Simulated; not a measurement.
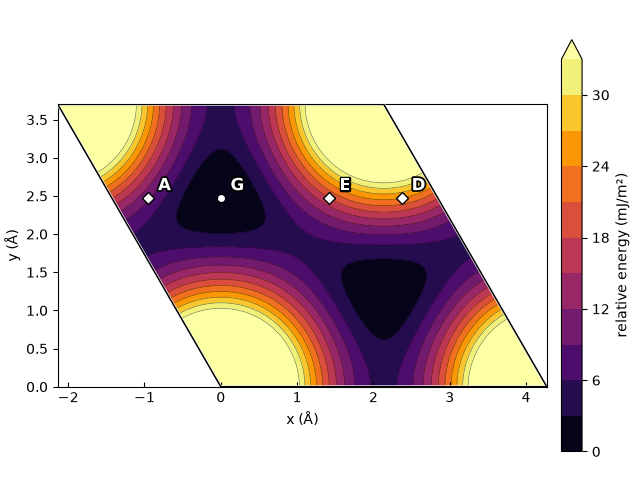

A bilayer of two BiTeBr sheets (1T type), the upper one turned by 180 degrees about the normal (6 atoms in the cell). The upper layer of a bilayer is slid over the lower one; relaxed at each slide: nothing; the origin of the map has Br4 above Te3; the distance between the facing planes is held at 3.61 Å. Places are given modulo a cell vector. The map is drawn in real space over the plane of the slide. The scan uses a 9 × 9 grid; 19 points were computed and 62 follow by symmetry. Energies: mJ/m², counted from the lowest grid point. At a held distance the lowest stacking need not be the one that binds best once the distance relaxes. Theory: DFT PBE+D3(BJ), scalar-relativistic, plane waves, PAW. Settings: cutoff 420 eV, k-mesh 6×6×1, gaussian smearing 0.05 eV, no spin polarisation.

In the figure: filled contours, the outline of one cell of the plane, one colour for all values above the top of the scale, lettered points. Between grid points the surface is interpolated.

Question: Is E the lowest point of the computed grid?

Answer: No. E lies 17.9 mJ/m² above the lowest grid point, which is at (3/9, 6/9) of the cell vectors.

Question: What kind of point is each of A, D, E, G: minimum, saddle, maximum or slope?

Answer: A: on a slope; D: on a slope; E: on a slope; G: minimum. (In these two coordinates alone; a stationary point may lie a little off the grid point.)

Question: Rank the lettered points by energy, lowest first.

Answer: G (0.0 mJ/m²), A (9.4 mJ/m²), E (17.9 mJ/m²), D (23.8 mJ/m²).

Run time: the run behind this (6 atoms in its input) took 8.4 min of wall time on one thread of Arm Neoverse V2. Launch command: `dft run input.yaml --threads 1 --pin off --max-ram 3072MiB --backend cpu --events-out ev --progress --plain --runs-dir out`. The host was shared, and the program was a development build.
